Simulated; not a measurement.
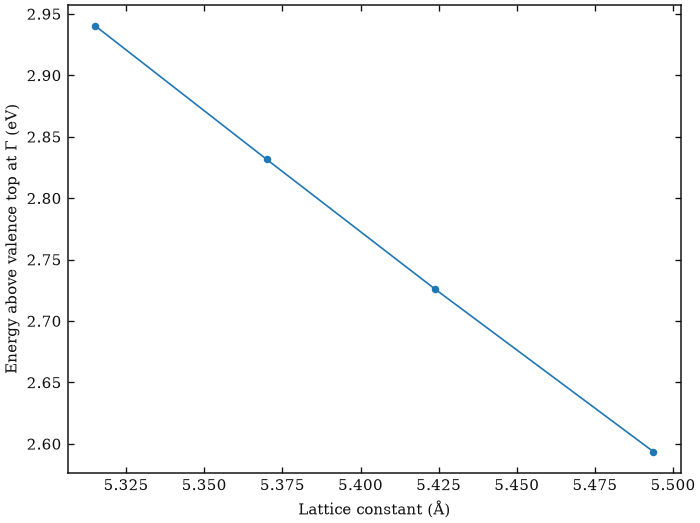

Lowest conduction level at Γ, counted from the valence-band top at W.

System: fluorite-type CdF2, space group Fm-3m (No. 225), 3 atoms in the primitive cell. The cell is scaled uniformly. Computed with an electronic-structure code: LDA, all-electron LAPW, no spin polarisation, no spin-orbit coupling, 8×8×8 k mesh, Fermi-Dirac smearing of 0.02 eV.

Question: How does this level move from a = 5.315 Å to a = 5.494 Å?

Answer: Γ falls by 0.35 eV.

Question: What is the deformation potential dE/d ln V?

Answer: A straight line against ln V has a slope of −3.5 eV at Γ.

The values:
```
       cell  Γ (eV)  pressure (GPa)
a = 5.315 Å    2.94            −1.2
a = 5.370 Å    2.83            −4.7
a = 5.424 Å    2.73            −7.5
a = 5.494 Å    2.59           −10.6
```

LDA, GGA and most meta-GGA functionals understate gaps.

Timing: 4 timed runs behind this (inputs of 3 atoms) needed 14 to 15 s of wall time each, on one thread of Arm Neoverse V1. The hosts were shared, and the program was a development build.
